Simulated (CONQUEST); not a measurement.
# GeMo3: 7 runs along one coordinate

System: GeMo3 (8 atoms in the cell).
Method: Kohn-Sham DFT of a periodic cell, PBE, PseudoDojo NC PBE, no spin polarisation (CONQUEST 1.3).

The 7 runs differ only in the geometry, by an even scaling of the cell at fixed fractional positions. The structure derives from a Materials Project entry.

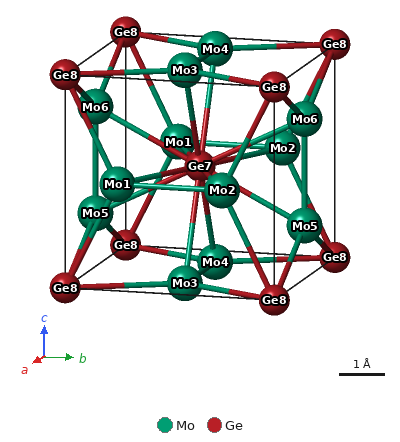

Figure 1. The structure of run 4 (ball-and-stick view of the cell of the calculation, seen slightly off an axis; atoms are numbered from 1 in the order of the input).

## Input of run 4
```
IO.Title GeMo3
IO.Coordinates coords.dat
IO.FractionalAtomicCoords T
IO.Iprint 2
IO.Iprint_init 1
General.NumberOfSpecies 2
General.PseudopotentialType hamann
AtomMove.TypeOfRun static
AtomMove.FullStress T
Grid.PointsAlongX 48
Grid.PointsAlongY 48
Grid.PointsAlongZ 48
DM.SolutionMethod diagon
Diag.MPMesh T
Diag.GammaCentred T
Diag.MPMeshX 3
Diag.MPMeshY 3
Diag.MPMeshZ 3
Diag.kT 0.00183747
minE.SCTolerance 1e-6
SC.MaxIters 100
IO.AtomChargeOutput T
%block ChemicalSpeciesLabel
1 95.940 Mo
2 72.610 Ge
%endblock
```

Command:
```bash
OMP_NUM_THREADS=1 Conquest
```

Lattice vectors (Å) and fractional positions of run 4:
```
   4.939965    0.000000    0.000000
   0.000000    4.939965    0.000000
   0.000000    0.000000    4.939965
Mo  0.000000  0.250000  0.500000
Mo  0.000000  0.750000  0.500000
Mo  0.750000  0.500000  0.000000
Mo  0.250000  0.500000  0.000000
Mo  0.500000  0.000000  0.250000
Mo  0.500000  0.000000  0.750000
Ge  0.500000  0.500000  0.500000
Ge  0.000000  0.000000  0.000000
```

Run 3 has the same physical settings and fractional positions; its lattice vectors (Å) are:
```
   4.906809    0.000000    0.000000
   0.000000    4.906809    0.000000
   0.000000    0.000000    4.906809
```

## Results, with one run withheld

```tsv
run	volume per atom (Å³)	free energy per atom, from the lowest run given (meV)	pressure (GPa)
1	14.165	89.95	24.40
2	14.466	50.28	17.73
3	14.768	?	?
4	15.069	6.16	5.72
5	15.370	0.00	0.83
6	15.672	2.82	−3.71
7	15.973	13.25	−7.39
```

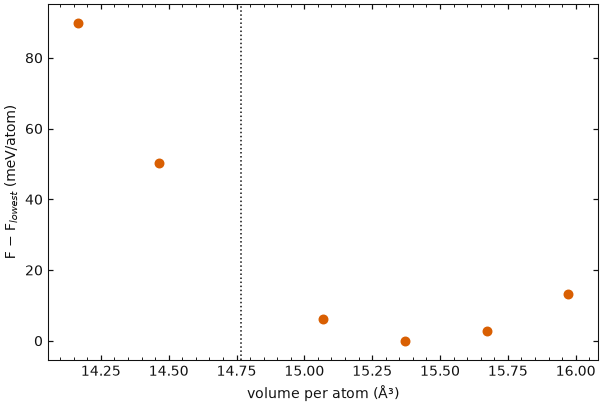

Figure 2. Free energy per atom of the runs given; the dotted line marks run 3.

What should run 3 give?

A cubic polynomial in V^(−2/3) (the Birch–Murnaghan form), fitted to the 6 runs given, misses them by at most 0.17 meV per atom. With x = V^(−2/3) − 0.16371 Å⁻², it reads F = 5.3379 + 4691.7 x + 1.0055e+06 x² + 1.6851e+06 x³ (meV per atom). At run 3 it gives 22.62 meV per atom, and the run itself gives 22.74. The slope of the fit gives a pressure −dF/dV of 11.52 GPa there, and the run prints 11.70 GPa. The two needn't agree exactly: the fit is approximate, and the printed stress carries an error of its own. The fit has its minimum at 15.427 Å³ per atom, where V d²F/dV² gives 239 GPa: the bulk modulus at this level, since symmetry fixes the shape and the positions.

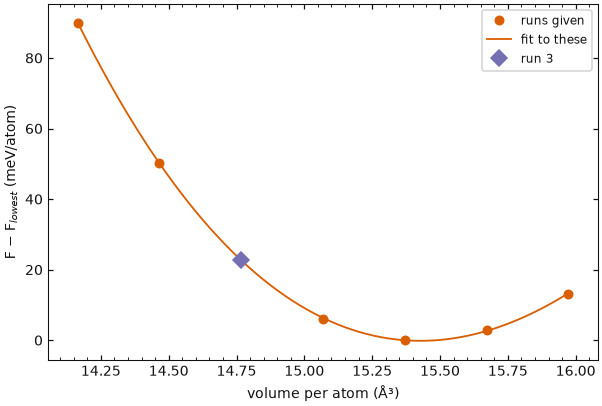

Figure 3. The fit and the withheld run.

## Some lines of the output (run 3)
```
[...]
          DFT Total Energy                 :      -600.217724241649876 Ha
          Free Energy (E-TS)               :      -600.232841511166043 Ha
          DFT Total Energy                 :      -600.227828030140358 Ha
          Free Energy (E-TS)               :      -600.231574296301801 Ha
          DFT Total Energy                 :      -600.229439195538589 Ha
          Free Energy (E-TS)               :      -600.231518511937111 Ha
          DFT Total Energy                 :      -600.229494112935299 Ha
          Free Energy (E-TS)               :      -600.231518611535989 Ha
          DFT Total Energy                 :      -600.229493800452019 Ha
          Free Energy (E-TS)               :      -600.231518210982244 Ha
          DFT Total Energy                 :      -600.229494086186833 Ha
      | Free Energy as E-TS      =      -600.231518210982244 Ha
      |* DFT total energy        =      -600.229494086186833 Ha
    force: Average pressure:     11.69556331 GPa
```

Notes: With a small basis of atomic orbitals these values can differ much from converged plane-wave results.

Time and hardware: 7 timed runs behind this (PBE equation of state) took 81 to 99 s of wall time each (median 91 s), on one thread of Intel Xeon 6975P-C (Granite Rapids). The hosts were shared, so the times are rough.
